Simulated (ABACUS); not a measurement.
## InP: geometry relaxation (part 2 of 2)

Continued. System: InP (F-43m, 2 atoms in the cell). Method: Kohn-Sham DFT of a periodic cell, PBE, SPMS ONCV 1.0 PBE, no spin polarisation (ABACUS 3.10.1); cutoff 1360.57 eV, 7×7×7 k-mesh, fermi-dirac of 0.05 eV. The structure derives from an entry of the Crystallography Open Database.

Geometry of the input (Å; fractional positions):
```
0.0000  2.9305  2.9305
2.9305  0.0000  2.9305
2.9305  2.9305  0.0000
In 0.0000  0.0000  0.0000
P  0.7500  0.7500  0.7500
```

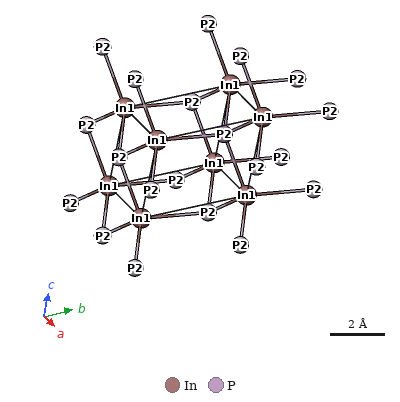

*The geometry at step 6 of the log (ball-and-stick view of the cell of the calculation, seen slightly off an axis; neighbours outside the cell are drawn fainter; atoms are numbered from 1 in the order of the input).*

**Output, continued**
```
 SETUP SEARCHING RADIUS FOR PROGRAM TO SEARCH ADJACENT ATOMS
                  longest orb rcut (Bohr) = 8
   longest nonlocal projector rcut (Bohr) = 3.1
                     search radius (Bohr) = 22.2
              searching radius is (Bohr)) = 22.2
         searching radius unit is (Bohr)) = 1.89
                         PeriodicBoundary = 1
                        Radius(unit:lat0) = 11.7
                                   glayer = [ 5, 5, 5 ]
                             glayer_minus = [ 4, 4, 4 ]

Find the coordinate range of the input atom(unit:lat0).
                                  min_tau = [ -24, -24, -24 ]
                                  max_tau = [ 28.5, 28.5, 28.5 ]
                                BoxNumber = [ 9, 9, 9 ]

 SETUP EXTENDED REAL SPACE GRID FOR GRID INTEGRATION
                          real space grid = [ 54, 54, 54 ]
                 big cell numbers in grid = [ 27, 27, 27 ]
             meshcell numbers in big cell = [ 2, 2, 2 ]
                        extended fft grid = [ 34, 34, 34 ]
                dimension of extened grid = [ 96, 96, 96 ]
                            UnitCellTotal = 125
              Atom number in sub-FFT-grid = 2
    Local orbitals number in sub-FFT-grid = 31
                                ParaV.nnr = 18838
                                 init_chg = atomic

 LCAO ALGORITHM --------------- ION=   1  ELEC=   1--------------------------------

 Density error is 0.0767784598276
----------------------------------------------------------
     Energy           Rydberg                 eV
----------------------------------------------------------
 E_KohnSham     -136.7328442067      -1860.3457849573
 E_Harris       -137.6203121541      -1872.4204058348
 E_Fermi        0.4780437862         6.5041193859
----------------------------------------------------------

 LCAO ALGORITHM --------------- ION=   1  ELEC=   2--------------------------------

 Density error is 0.0242048750374
----------------------------------------------------------
     Energy           Rydberg                 eV
----------------------------------------------------------
 E_KohnSham     -136.7582522779      -1860.6914795005
 E_Harris       -136.3955366919      -1855.7564807786
 E_Fermi        0.5225829536         7.1101058463
----------------------------------------------------------

 LCAO ALGORITHM --------------- ION=   1  ELEC=   3--------------------------------

 Density error is 0.00831631587118
----------------------------------------------------------
     Energy           Rydberg                 eV
----------------------------------------------------------
 E_KohnSham     -136.7601462067      -1860.7172477246
 E_Harris       -136.7273891289      -1860.2715648159
 E_Fermi        0.5145192663         7.0003937525
----------------------------------------------------------

 LCAO ALGORITHM --------------- ION=   1  ELEC=   4--------------------------------

 Density error is 0.000710041408817
----------------------------------------------------------
     Energy           Rydberg                 eV
----------------------------------------------------------
 E_KohnSham     -136.7601659554      -1860.7175164195
 E_Harris       -136.7476114921      -1860.5467041833
 E_Fermi        0.5175654728         7.0418395176
----------------------------------------------------------

 LCAO ALGORITHM --------------- ION=   1  ELEC=   5--------------------------------

 Density error is 0.000204751381151
----------------------------------------------------------
     Energy           Rydberg                 eV
----------------------------------------------------------
 E_KohnSham     -136.7601667829      -1860.7175276775
 E_Harris       -136.7575038132      -1860.6812961168
 E_Fermi        0.5180305181         7.0481667837
----------------------------------------------------------

 LCAO ALGORITHM --------------- ION=   1  ELEC=   6--------------------------------

 Density error is 1.54759565453e-05
----------------------------------------------------------
     Energy           Rydberg                 eV
----------------------------------------------------------
 E_KohnSham     -136.7601668167      -1860.7175281370
 E_Harris       -136.7599731638      -1860.7148933551
 E_Fermi        0.5181517976         7.0498168758
----------------------------------------------------------

 LCAO ALGORITHM --------------- ION=   1  ELEC=   7--------------------------------

 Density error is 3.30002624643e-06
----------------------------------------------------------
     Energy           Rydberg                 eV
----------------------------------------------------------
 E_KohnSham     -136.7601668168      -1860.7175281390
 E_Harris       -136.7601214510      -1860.7169109054
 E_Fermi        0.5181581998         7.0499039822
----------------------------------------------------------

 LCAO ALGORITHM --------------- ION=   1  ELEC=   8--------------------------------

 Density error is 1.71399229909e-07
----------------------------------------------------------
     Energy           Rydberg                 eV
----------------------------------------------------------
 E_KohnSham     -136.7601668168      -1860.7175281394
 E_Harris       -136.7601669439      -1860.7175298680
 E_Fermi        0.5181599119         7.0499272773
----------------------------------------------------------

 LCAO ALGORITHM --------------- ION=   1  ELEC=   9--------------------------------

 Density error is 2.33144822409e-08
----------------------------------------------------------
     Energy           Rydberg                 eV
----------------------------------------------------------
 E_KohnSham     -136.7601668168      -1860.7175281392
 E_KS(sigma->0) -136.7601655052      -1860.7175102943
 E_Harris       -136.7601671281      -1860.7175323751
 E_band         -4.0584558156        -55.2181241732
 E_one_elec     -41.7300275187       -567.7661519511
 E_Hartree      31.6712224269        430.9090876311
 E_xc           -38.9531396733       -529.9846545462
 E_Ewald        -87.7482194286       -1193.8757735833
 E_entropy(-TS) -0.0000026232        -0.0000356898
 E_descf        0.0000000000         0.0000000000
 E_exx          0.0000000000         0.0000000000
 E_Fermi        0.5181599250         7.0499274555
----------------------------------------------------------

 charge density convergence is achieved
 final etot is -1860.7175281 eV
 EFERMI = 7.0499274555 eV

 STATE ENERGY(eV) AND OCCUPATIONS    NSPIN == 1
 1/20 kpoint (Cartesian) = 0.0000 0.0000 0.0000 (1540 pws)
       1       -7.44575     0.00583090
       2       -7.44575     0.00583090
       3       -7.44575     0.00583090
       4       -7.32294     0.00583090
       5       -7.32294     0.00583090
       6       -4.32324     0.00583090
       7        6.75734     0.00581419
       8        6.75734     0.00581419
       9        6.75734     0.00581419
      10        7.28237    5.52838e-05
      11        10.8456    6.26065e-36
      12        10.8456    6.26065e-36
      13        10.8456    6.26065e-36

 2/20 kpoint (Cartesian) = 0.023838 0.023838 0.023838 (1529 pws)
       1       -7.46184      0.0466472
       2       -7.43825      0.0466472
       3       -7.43825      0.0466472
       4       -7.32259      0.0466472
       5       -7.32259      0.0466472
       6       -4.12102      0.0466472
       7        4.93955      0.0466472
       8        6.55084      0.0466451
       9        6.55084      0.0466451
      10        8.38538    1.17284e-13
      11        11.1284    1.75384e-37
      12        11.1756    6.81708e-38
      13        11.1756    6.81708e-38

 3/20 kpoint (Cartesian) = 0.047677 0.047677 0.047677 (1535 pws)
       1       -7.49743      0.0466472
       2       -7.42390      0.0466472
       3       -7.42390      0.0466472
       4       -7.31916      0.0466472
       5       -7.31916      0.0466472
       6       -3.57249      0.0466472
       7        2.94323      0.0466472
       8        6.16793      0.0466472
       9        6.16793      0.0466472
      10        8.40906    7.30409e-14
      11        11.5773    2.20885e-41
      12        11.5773    2.20885e-41
      13        12.5526    7.46933e-50

 4/20 kpoint (Cartesian) = 0.071515 0.071515 0.071515 (1540 pws)
       1       -7.52527      0.0466472
       2       -7.41557      0.0466472
       3       -7.41557      0.0466472
       4       -7.31302      0.0466472
       5       -7.31302      0.0466472
       6       -2.94863      0.0466472
       7        1.54176      0.0466472
       8        5.90664      0.0466472
       9        5.90664      0.0466472
      10        8.19534    5.24693e-12
      11        11.5665    2.74203e-41
      12        11.5665    2.74203e-41
      13        14.0277    1.14935e-62

 5/20 kpoint (Cartesian) = 0.0000 0.0000 0.047677 (1524 pws)
       1       -7.47523      0.0349854
       2       -7.43073      0.0349854
       3       -7.43073      0.0349854
       4       -7.32882      0.0349854
       5       -7.31741      0.0349854
       6       -4.05070      0.0349854
       7        4.90422      0.0349854
       8        6.18266      0.0349854
       9        6.18266      0.0349854
      10        9.04502    1.63967e-19
      11        10.1576    3.55380e-29
      12        11.7333    7.32755e-43
      13        11.7333    7.32755e-43

 6/20 kpoint (Cartesian) = 0.023838 0.071515 0.023838 (1540 pws)
       1       -7.50432       0.139942
       2       -7.41809       0.139942
       3       -7.41503       0.139942
       4       -7.33204       0.139942
       5       -7.31227       0.139942
       6       -3.61534       0.139942
       7        3.41161       0.139942
       8        5.69907       0.139942
       9        5.75861       0.139942
      10        9.38227    7.71669e-22
      11        10.4013    1.08797e-30
      12        12.3773    7.46247e-48
      13        12.4022    4.53974e-48

[... levels at 14 further k points ...]

 correction force for each atom along direction 1 is 0.0156738
 correction force for each atom along direction 2 is -0.00414889
 correction force for each atom along direction 3 is -0.00114944
------------------------------------------------------------------------------------------
 TOTAL-FORCE (eV/Angstrom)
------------------------------------------------------------------------------------------
                       In1         0.0000000000         0.0000000000         0.0000000000
                        P1         0.0000000000         0.0000000000         0.0000000000
------------------------------------------------------------------------------------------

----------------------------------------------------------------
 TOTAL-STRESS (KBAR)
----------------------------------------------------------------
        -1.3018998976         0.0000000000        -0.0000000000
        -0.0000000000        -1.3018998976        -0.0000000000
         0.0000000000        -0.0000000000        -1.3018998976
----------------------------------------------------------------
 TOTAL-PRESSURE: -1.301900 KBAR

 --------------------------------------------
 !FINAL_ETOT_IS -1860.7175281392394481 eV
 --------------------------------------------
```

**File opt.log**
```
      Step          Energy          fmax
FIRE:    0    -1860.674242        0.693945
FIRE:    1    -1860.687394        0.573318
FIRE:    2    -1860.705150        0.361600
FIRE:    3    -1860.716491        0.105575
FIRE:    4    -1860.715320        0.147788
FIRE:    5    -1860.715481        0.142597
FIRE:    6    -1860.715781        0.132372
FIRE:    7    -1860.716174        0.117427
FIRE:    8    -1860.716606        0.098226
FIRE:    9    -1860.717014        0.075377
FIRE:   10    -1860.717335        0.049631
FIRE:   11    -1860.717528        0.021860
```

**Standard output**
```
ABACUS v3.10.1

               Atomic-orbital Based Ab-initio Computation at UStc

%%%%%%%%%%%%%%%%%%%%%%%%%%%%%%%%%%%%%%%%%%%%%%%%%%%%%%%%%%%%%%%%%%%%%%%%%%%%%%%%%%%%%%%%%%%%%%%%%%%%%%%%%
 Warning: the number of valence electrons in pseudopotential > 3 for In: [Kr] 4d10 5s2 5p1
 Pseudopotentials with additional electrons can yield (more) accurate outcomes, but may be less efficient.
 If you're confident that your chosen pseudopotential is appropriate, you can safely ignore this warning.
%%%%%%%%%%%%%%%%%%%%%%%%%%%%%%%%%%%%%%%%%%%%%%%%%%%%%%%%%%%%%%%%%%%%%%%%%%%%%%%%%%%%%%%%%%%%%%%%%%%%%%%%%

 UNIFORM GRID DIM        : 54 * 54 * 54
 UNIFORM GRID DIM(BIG)   : 27 * 27 * 27
 ---------------------------------------------------------
 Self-consistent calculations for electrons
 ---------------------------------------------------------
 SPIN    KPOINTS         PROCESSORS  THREADS     NBASE
 1       20              4           4           31
 ---------------------------------------------------------
 Use Systematically Improvable Atomic bases
 ---------------------------------------------------------
 ELEMENT ORBITALS        NBASE       NATOM       XC
 In      2s2p2d-8au      18          1
 P       2s2p1d-7au      13          1
 ---------------------------------------------------------
 Initial plane wave basis and FFT box
 ---------------------------------------------------------
 -------------------------------------------
 SELF-CONSISTENT :
 -------------------------------------------
 START CHARGE      : atomic
 ITER       ETOT/eV          EDIFF/eV         DRHO
 GE1     -1.86034578e+03   0.00000000e+00   7.6778e-02
 GE2     -1.86069148e+03  -3.45694543e-01   2.4205e-02
 GE3     -1.86071725e+03  -2.57682240e-02   8.3163e-03
 GE4     -1.86071752e+03  -2.68694954e-04   7.1004e-04
 GE5     -1.86071753e+03  -1.12579908e-05   2.0475e-04
 GE6     -1.86071753e+03  -4.59464327e-07   1.5476e-05
 GE7     -1.86071753e+03  -2.01121211e-09   3.3000e-06
 GE8     -1.86071753e+03  -3.45707292e-10   1.7140e-07
 GE9     -1.86071753e+03   1.15622461e-10   2.3314e-08
----------------------------------------------------------------
 TOTAL-STRESS (KBAR)
----------------------------------------------------------------
        -1.3018998976         0.0000000000        -0.0000000000
        -0.0000000000        -1.3018998976        -0.0000000000
         0.0000000000        -0.0000000000        -1.3018998976
----------------------------------------------------------------
 TOTAL-PRESSURE: -1.301900 KBAR
```

**Trajectory as extended XYZ (Å, eV, eV/Å), 12 frames, from step=0 to step=11**
```
2
Lattice="0.0000 2.9305 2.9305 2.9305 0.0000 2.9305 2.9305 2.9305 0.0000" Properties=species:S:1:pos:R:3:forces:R:3 step=0 energy=-1860.67424 pressure_GPa=4.42
In    0.0000    0.0000    0.0000    0.0000   0.0000   0.0000
P     4.3957    4.3957    4.3957    0.0000   0.0000   0.0000
2
Lattice="0.0000 2.9407 2.9407 2.9407 0.0000 2.9407 2.9407 2.9407 0.0000" Properties=species:S:1:pos:R:3:forces:R:3 step=1 energy=-1860.68739 pressure_GPa=3.61
In    0.0000    0.0000    0.0000    0.0000   0.0000   0.0000
P     4.4110    4.4110    4.4110    0.0000   0.0000   0.0000
2
Lattice="0.0000 2.9594 2.9594 2.9594 0.0000 2.9594 2.9594 2.9594 0.0000" Properties=species:S:1:pos:R:3:forces:R:3 step=2 energy=-1860.70515 pressure_GPa=2.24
In    0.0000    0.0000    0.0000    0.0000   0.0000   0.0000
P     4.4391    4.4391    4.4391    0.0000   0.0000   0.0000
2
Lattice="0.0000 2.9836 2.9836 2.9836 0.0000 2.9836 2.9836 2.9836 0.0000" Properties=species:S:1:pos:R:3:forces:R:3 step=3 energy=-1860.71649 pressure_GPa=0.64
In    0.0000    0.0000    0.0000    0.0000   0.0000   0.0000
P     4.4754    4.4754    4.4754    0.0000   0.0000   0.0000
2
Lattice="0.0000 3.0096 3.0096 3.0096 0.0000 3.0096 3.0096 3.0096 0.0000" Properties=species:S:1:pos:R:3:forces:R:3 step=4 energy=-1860.71532 pressure_GPa=-0.87
In    0.0000    0.0000    0.0000    0.0000   0.0000   0.0000
P     4.5143    4.5143    4.5143    0.0000   0.0000   0.0000
2
Lattice="0.0000 3.0090 3.0090 3.0090 0.0000 3.0090 3.0090 3.0090 0.0000" Properties=species:S:1:pos:R:3:forces:R:3 step=5 energy=-1860.71548 pressure_GPa=-0.84
In    0.0000    0.0000    0.0000    0.0000   0.0000   0.0000
P     4.5135    4.5135    4.5135    0.0000   0.0000   0.0000
2
Lattice="0.0000 3.0079 3.0079 3.0079 0.0000 3.0079 3.0079 3.0079 0.0000" Properties=species:S:1:pos:R:3:forces:R:3 step=6 energy=-1860.71578 pressure_GPa=-0.78
In    0.0000    0.0000    0.0000    0.0000   0.0000   0.0000
P     4.5119    4.5119    4.5119    0.0000   0.0000   0.0000
2
Lattice="0.0000 3.0063 3.0063 3.0063 0.0000 3.0063 3.0063 3.0063 0.0000" Properties=species:S:1:pos:R:3:forces:R:3 step=7 energy=-1860.71617 pressure_GPa=-0.69
In    0.0000    0.0000    0.0000    0.0000   0.0000   0.0000
P     4.5095    4.5095    4.5095    0.0000   0.0000   0.0000
2
Lattice="0.0000 3.0043 3.0043 3.0043 0.0000 3.0043 3.0043 3.0043 0.0000" Properties=species:S:1:pos:R:3:forces:R:3 step=8 energy=-1860.71661 pressure_GPa=-0.58
In    0.0000    0.0000    0.0000    0.0000   0.0000   0.0000
P     4.5064    4.5064    4.5064    0.0000   0.0000   0.0000
2
Lattice="0.0000 3.0019 3.0019 3.0019 0.0000 3.0019 3.0019 3.0019 0.0000" Properties=species:S:1:pos:R:3:forces:R:3 step=9 energy=-1860.71701 pressure_GPa=-0.45
In    0.0000    0.0000    0.0000    0.0000   0.0000   0.0000
P     4.5029    4.5029    4.5029    0.0000   0.0000   0.0000
2
Lattice="0.0000 2.9992 2.9992 2.9992 0.0000 2.9992 2.9992 2.9992 0.0000" Properties=species:S:1:pos:R:3:forces:R:3 step=10 energy=-1860.71734 pressure_GPa=-0.29
In    0.0000    0.0000    0.0000    0.0000   0.0000   0.0000
P     4.4988    4.4988    4.4988    0.0000   0.0000   0.0000
2
Lattice="0.0000 2.9964 2.9964 2.9964 0.0000 2.9964 2.9964 2.9964 0.0000" Properties=species:S:1:pos:R:3:forces:R:3 step=11 energy=-1860.71753 pressure_GPa=-0.13
In    0.0000    0.0000    0.0000    0.0000   0.0000   0.0000
P     4.4945    4.4945    4.4945    0.0000   0.0000   0.0000
```

**Key numbers**

```tsv
quantity	value
outcome	converged
space group (tolerance 0.01 Å)	F-43m (216)
electrons treated	18
free energy	−1860.7175 eV
Fermi energy	7.050 eV
gap on the k-point mesh	0.53 eV
pressure	−0.13 GPa
final volume	53.80 Å³
largest force (length of the vector) at the end	under 0.001 eV/Å
final cell	a = 4.237 Å, b = 4.237 Å, c = 4.237 Å, α = 60.00°, β = 60.00°, γ = 60.00°
hardware	4 threads of AMD EPYC (Zen 5), 16 GiB of memory available, shared host
```

**Notes**

Points of doubt noted for this run: home made orbitals.
